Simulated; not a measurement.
**SrHfO$_{3}$: single-point calculation**

System: SrHfO$_{3}$ (10 atoms in the cell).
Method: DFT PBEsol, scalar-relativistic, plane waves, PAW, no spin polarisation.

The structure derives from a Materials Project entry. Figures and captions count atoms from 1; the log counts them from 0 in places.

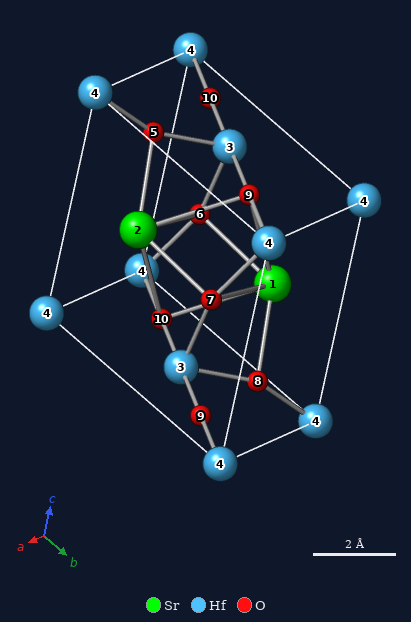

Fig. 1: The input geometry (ball-and-stick view of the cell of the calculation, seen slightly off an axis; atoms are numbered from 1 in the order of the input). An atom can appear more than once, as a periodic image.

The input
```yaml
crystal:
  lattice:
    - [-2.86398873, 2.86398873, 4.13293602]
    - [2.86398873, -2.86398873, 4.13293602]
    - [2.86398873, 2.86398873, -4.13293602]
  atoms:
    - { symbol: Sr, position: [0.25, 0.75, 0.5] }
    - { symbol: Sr, position: [0.75, 0.25, 0.5] }
    - { symbol: Hf, position: [0.5, 0.5, 0.0] }
    - { symbol: Hf, position: [0.0, 0.0, 0.0] }
    - { symbol: O, position: [0.69841257, 0.19841257, 0.89682514] }
    - { symbol: O, position: [0.19841257, 0.30158743, 0.5] }
    - { symbol: O, position: [0.80158743, 0.69841257, 0.5] }
    - { symbol: O, position: [0.30158743, 0.80158743, 0.10317486] }
    - { symbol: O, position: [0.75, 0.75, 0.0] }
    - { symbol: O, position: [0.25, 0.25, 0.0] }
basis:
  ecutwfc: 420
kpoints:
  mp_grid: { grid: [4, 4, 4] }
hamiltonian:
  xc: pbesol
scf:
  occupations: { method: gaussian, width: 0.1 }
output:
  forces: true
  stress: true
  eigenvalues: true
```

Machine: 8 threads of Arm Neoverse N1, 24 GiB of memory available, shared host.

Run as:
```bash
dft run input.yaml --threads 8 --pin off --max-ram 16384MiB --backend cpu --events-out ev --progress --plain --runs-dir out
```

The program's output
```
Engine: dft, aarch64-unknown-linux-gnu
Pseudopotentials: kind: paw
Pseudopotential: Sr, paw, valence charge 10, recommended cutoff 420 eV (normal), Sr.paw
Pseudopotential: Hf, paw, valence charge 26, recommended cutoff 420 eV (normal), Hf.paw
Pseudopotential: O, paw, valence charge 6, recommended cutoff 420 eV (normal), O.paw
Functional definition: PBEsol
  exchange = pbesol_x
  correlation = pbesol_c
Crystal: 10 atoms, lattice volume = 135.600 Å³
Basis set: ecut = 420 eV, 2677 PW (Γ), exchange–correlation on 80×80×80 points (8 copies of the dense FFT grid, shifted against one another)
Bands: 65, of which v1, the nominal top of the filled ones, is band 54 counted from 1 (53 counted from 0)
Symmetry: 16 space group operations
Space group: I4/mcm (ITA 140), of the structure as read, at distance tolerance 5.1e-5 Å
k-points: 13 of 64
Non-local potential: Sr, projectors of the file, l = 0: 3, l = 1: 2, l = 2: 2
Non-local potential: Hf, projectors of the file, l = 0: 3, l = 1: 2, l = 2: 2, l = 3: 3
Non-local potential: O, projectors of the file, l = 0: 2, l = 1: 2, l = 2: 1
PAW form: soft (Blöchl's): semilocal exchange-correlation on the pseudo side does not see the compensation charge
PAW frozen core: Sr, regenerated for the run's functional, and the local potential with it (the file was generated under x = pbe(κ = 0.804, μ = 0.2195149727645171), c = pbe(β = 0.06672455060314922))
PAW frozen core: Hf, regenerated for the run's functional, and the local potential with it (the file was generated under x = pbe(κ = 0.804, μ = 0.2195149727645171), c = pbe(β = 0.06672455060314922))
PAW frozen core: O, regenerated for the run's functional, and the local potential with it (the file was generated under x = pbe(κ = 0.804, μ = 0.2195149727645171), c = pbe(β = 0.06672455060314922))
PAW one-centre angular grid: Sr, 110 points (default); XC on 64 Gauss nodes
PAW one-centre angular grid: Hf, 590 points (default); XC on 64 Gauss nodes
PAW one-centre angular grid: O, 110 points (default); XC on 64 Gauss nodes
Initial density: superposition of atomic densities (neutral atoms: chi_scale 0, normalization atom), corrected by the library's trained network
Initial wavefunctions: pseudopotential atomic-orbital guess
Functional: x = pbesol(κ = 0.804, μ = 0.12345679012345678), c = pbesol(β = 0.046)
SCF iter   1: F=—  HF=-41564.406971 eV  |F-HF|=—  |Δ(HF+E_count)|=         —  Δρ=1.64e-2  dr2=3.08e-1  ethr=1.77e-3  ⟨swp⟩=10.3  Hψ=3805  notcnv=0
preconditioner: auto → Resta (q_TF=auto, 2.627 Å⁻¹)  ε∞=4.4  [insulator: Δε(μ)=3.824 eV  Ē_g=17.765 eV  σ=0.100 eV  W_gap=1.00  n_scr=50 (ndim 8)  ℏωp=32.5 eV  f_vac=0.012  D(μ)=0.00/eV (n_scr^D=0)  ε∞_Penn≈4.4]
SCF iter   2: F=—  HF=-41564.332485 eV  |F-HF|=—  |Δ(HF+E_count)|=   7.45e-2  Δρ=3.16e-3  dr2=5.82e-3  ethr=2.85e-4  ⟨swp⟩=2.4  Hψ=1611  notcnv=0  defer=53
SCF iter   3: F=—  HF=-41564.331557 eV  |F-HF|=—  |Δ(HF+E_count)|=   9.29e-4  Δρ=1.19e-3  dr2=1.35e-3  ethr=5.39e-6  ⟨swp⟩=2.0  Hψ=1359  notcnv=0  defer=30
automatic band count: iteration 3 solves 63 bands in place of 65: the levels show a gap, and the empty bands left out lie too high to hold charge; the band table lists the bands solved (type scf.n_extra_bands for more)
SCF iter   4: F=—  HF=-41564.331663 eV  |F-HF|=—  |Δ(HF+E_count)|=   1.06e-4  Δρ=5.06e-4  dr2=2.41e-4  ethr=1.25e-6  ⟨swp⟩=2.0  Hψ=1263  notcnv=0  defer=30
SCF iter   5: F=—  HF=-41564.331563 eV  |F-HF|=—  |Δ(HF+E_count)|=   9.98e-5  Δρ=1.21e-4  dr2=1.31e-5  ethr=2.23e-7  ⟨swp⟩=2.1  Hψ=1403  notcnv=0  defer=30
SCF iter   6: F=—  HF=-41564.331584 eV  |F-HF|=—  |Δ(HF+E_count)|=   2.10e-5  Δρ=4.40e-5  dr2=3.17e-6  ethr=1.21e-8  ⟨swp⟩=2.0  Hψ=1489  notcnv=0  defer=30
SCF iter   7: F=-41564.331584 eV  HF=-41564.331584 eV  |F-HF|=1.30e-8  |Δ(HF+E_count)|=   1.29e-7  Δρ=6.73e-6  dr2=7.11e-8  ethr=9.26e-11  ⟨swp⟩=9.8  Hψ=4452  notcnv=0
SCF 1 converged in 7 iterations: F = -41564.331584 eV  dr2 = 7.11e-8
  greatest PAW one-centre occupation: 0.999 electrons in one spin orbital (limit 2), on the Hf atom at site 3 (counted from 0), in its partial waves of l = 0
SCF converged after 7 iterations
Free energy (F): -41564.331584 eV
Harris-Foulkes:  -41564.331584 eV  (|F-HF|=1.30e-8)
Internal energy: -41564.331584 eV  (E = F + TS)
E sigma→0 (E₀):  -41564.331584 eV
Fermi energy:    12.950963 eV
--- Per-component energies (eV) ---
  E_band       = -217.800152
  E_kinetic    = 2387.592949
  E_local      = -16150.388243  (includes V_loc(G=0)·N_el)
  E_nonlocal   = -1777.015039
  E_hartree    = 7101.706149
  E_xc         = -1380.060543
  E_vxc        = -1421.532689  (∫ρ·V_xc dr)
  E_paw        = -19819.072854  (= ΣΔE_a)
  E_vpaw       = 2540.107411  (= ΣTr[D̂ρ^β])
  E_aug_tail   = 0.014848  (compensation charges beyond the density's cutoff)
  E_ewald      = -11930.091456
  E_core_change = 2.982605  (= ΣΔE_core)
  E_smearing   = -0.000000  (= −TS)
  E_closure    = 0.000000  (closes the sum)
  Σ components = -41564.331584   (vs F -41564.331584, Δ=0.00e0)
--- Forces (eV/Å), atoms counted from 1 ---
  atom   1  Sr    -0.00000000    -0.00000000     0.00000000
  atom   2  Sr     0.00000000     0.00000000    -0.00000000
  atom   3  Hf     0.00000000     0.00000000    -0.00000000
  atom   4  Hf     0.00000000     0.00000000    -0.00000000
  atom   5  O     -0.09907325    -0.09907325    -0.00000000
  atom   6  O      0.09907325    -0.09907325     0.00000000
  atom   7  O     -0.09907325     0.09907325     0.00000000
  atom   8  O      0.09907325     0.09907325     0.00000000
  atom   9  O      0.00000000     0.00000000     0.00000000
  atom  10  O     -0.00000000     0.00000000    -0.00000000
  max |Σ_I F_I| component: 2.78e-17 eV/Å
--- Stress (GPa, compression-positive) ---
        0.185414       0.000000       0.000000
        0.000000       0.185414      -0.000000
        0.000000      -0.000000      -0.342408
  P = ⅓ Tr σ = 0.0095 GPa (0.095 kbar)
--- Band table (eV; the first three rows and the last of 13) ---
  k-point 0: bands = ["-48.5483", "-48.5458", "-21.4933", "-21.4561", "-17.5523", "-17.5347", "-17.5347", "-17.4148", "-17.3846", "-17.3846", "-5.7502", "-5.4042", "-5.1083", "-4.4128", "-4.4128", "-4.3508", "-3.7528", "-3.7528", "-3.4984", "-3.3481", "-3.3481", "-3.2170", "1.5809", "1.5872", "1.5872", "1.6217", "1.6246", "1.6246", "1.6255", "1.6274", "1.6429", "1.6430", "1.6430", "1.7158", "1.7195", "1.7195", "6.7114", "7.2692", "7.2833", "7.6845", "7.7400", "7.7400", "9.1454", "9.1998", "9.1998", "9.9954", "10.1930", "10.1930", "10.4525", "10.8534", "10.8534", "10.8551", "10.9044", "10.9044", "14.9833", "14.9833", "15.3199", "15.8915", "16.1966", "17.6352", "17.7331", "17.7331", "17.7341"]
  k-point 1: bands = ["-48.5478", "-48.5462", "-21.4880", "-21.4619", "-17.5560", "-17.5388", "-17.4639", "-17.4556", "-17.4119", "-17.3816", "-5.8261", "-5.2252", "-4.9750", "-4.8644", "-4.6230", "-4.5069", "-3.6263", "-3.4866", "-3.4195", "-3.4021", "-3.2179", "-2.9691", "1.5825", "1.5885", "1.6220", "1.6258", "1.6267", "1.6283", "1.6290", "1.6307", "1.6374", "1.6376", "1.6417", "1.6476", "1.7153", "1.7186", "6.7717", "7.2414", "7.3351", "8.0014", "8.0651", "8.3027", "8.5163", "9.0530", "9.1840", "9.4651", "9.5278", "9.7481", "9.7800", "10.3989", "10.5716", "10.7066", "10.7254", "10.9155", "15.1601", "16.0670", "16.3351", "16.8928", "17.2195", "17.5564", "17.7785", "18.1205", "18.3877"]
  k-point 2: bands = ["-48.5473", "-48.5467", "-21.4827", "-21.4677", "-17.5598", "-17.5433", "-17.5403", "-17.4089", "-17.3787", "-17.3739", "-5.9602", "-5.3042", "-5.0374", "-4.9970", "-4.7902", "-4.3070", "-3.4942", "-3.4749", "-3.4203", "-3.1903", "-3.0851", "-2.7680", "1.5836", "1.5890", "1.5970", "1.6210", "1.6260", "1.6276", "1.6318", "1.6319", "1.6342", "1.6365", "1.6449", "1.6955", "1.7151", "1.7190", "6.7262", "6.9443", "6.9811", "7.2081", "8.6042", "8.9193", "9.0218", "9.0311", "9.0383", "9.0869", "9.1485", "9.3333", "9.7325", "9.9394", "10.2342", "10.6321", "10.6901", "10.9166", "15.3815", "17.0916", "17.1397", "17.2504", "17.5706", "17.8449", "18.4596", "18.6496", "18.7883"]
  k-point 12: bands = ["-48.5476", "-48.5464", "-21.4830", "-21.4675", "-17.5585", "-17.5412", "-17.5412", "-17.4034", "-17.3795", "-17.3795", "-6.0563", "-5.3446", "-5.0386", "-4.7205", "-4.7205", "-4.3738", "-3.5340", "-3.5340", "-3.4361", "-3.1438", "-3.1438", "-2.8451", "1.5907", "1.5909", "1.5909", "1.6211", "1.6265", "1.6273", "1.6295", "1.6295", "1.6373", "1.6373", "1.6434", "1.6936", "1.7200", "1.7200", "6.9475", "6.9609", "6.9679", "7.2764", "8.5606", "8.5606", "8.9426", "9.0905", "9.0905", "9.1106", "9.1106", "9.6407", "9.8487", "9.8487", "10.1374", "10.7895", "10.8215", "10.8215", "15.7253", "16.9692", "16.9692", "17.4456", "17.4628", "17.7643", "18.0537", "18.0537", "18.1890"]
```

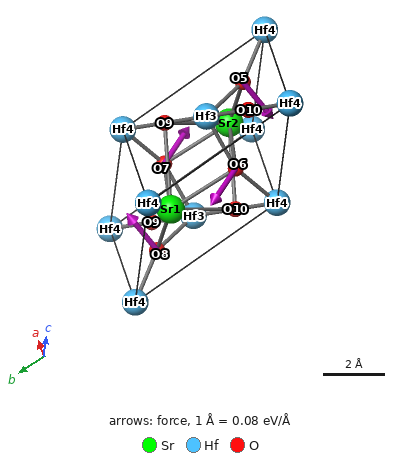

Fig. 2: Forces on the atoms as pink arrows (ball-and-stick view of the cell of the calculation, seen at an oblique angle; atoms are numbered from 1 in the order of the input). The largest act on O5, O6, O7, O8 (0.14 eV/Å). The geometry is not a stationary point of this energy.

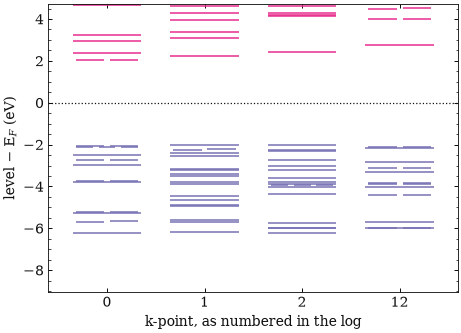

Fig. 3: Kohn–Sham levels near the Fermi level (dotted) at the few k-points that the log prints; levels within 0.02 eV of each other stand side by side. Among these points the highest filled and lowest empty levels are 4.07 eV apart, which is the gap on the mesh.

Key numbers

```tsv
quantity	value
outcome	converged
space group (tolerance 0.01 Å)	I4/mcm (140)
electrons treated	108
free energy	−41564.3316 eV
Fermi energy	12.951 eV
gap on the k-point mesh	4.07 eV
pressure	0.01 GPa
largest force (length of the vector)	0.140 eV/Å
wall time	2.2 s (CPU time 14 s)
peak memory	0.71 GiB
```

Remarks

Spin–orbit coupling is left out, which matters for Hf.
